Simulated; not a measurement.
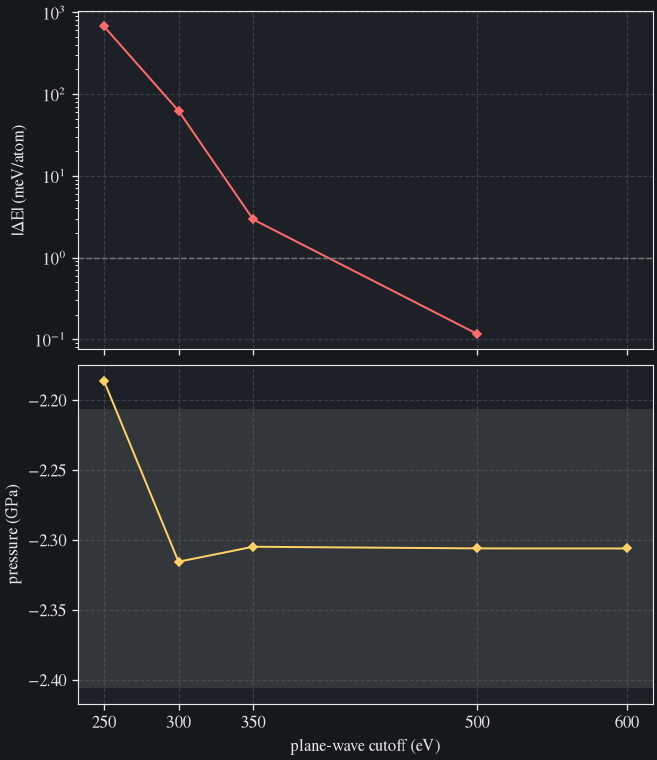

One cell, run at 5 values of the plane-wave cutoff (density cutoff scaled with it).
- system: CsAu (Pm-3m, 2 atoms in the cell)
- method: unnamed code, DFT, LDA, PAW with the program's default frozen-core files, scalar-relativistic; 7×7×7 k-mesh, Fermi–Dirac smearing of 0.02 eV
ΔE is the free energy less its value at the largest setting, 600 eV.
Dashed lines or grey bands mark the tolerance: 1 meV/atom and 0.1 GPa.
The pressure holds the program's Pulay correction for the finite basis; without it, low cutoffs would be much further off.

From which setting is the free energy converged to 1 meV/atom?

The free energy is within 1 meV/atom of the largest setting's value from 500 eV on. It is off by 680 meV/atom at 250 eV, 62 meV/atom at 300 eV and 2.9 meV/atom at 350 eV (always above it). The smaller bases give higher energies, which fall towards the limit as the basis grows.

How does the pressure behave (tolerance 0.1 GPa)?

The pressure is within 0.1 GPa of the largest setting's value from 300 eV on. It is −2.19 GPa at 250 eV and −2.31 GPa at 600 eV.

Time and hardware: 5 timed runs behind this (inputs of 2 atoms) took 3.5 to 4.9 s of wall time each (median 4.2 s), on one thread of Arm Neoverse V1. Launch command: `dft run input.yaml --threads 1 --pin off --max-ram 2048MiB --backend cpu --events-out ev --progress --plain --runs-dir out`. The hosts were shared, and the program was a development build.
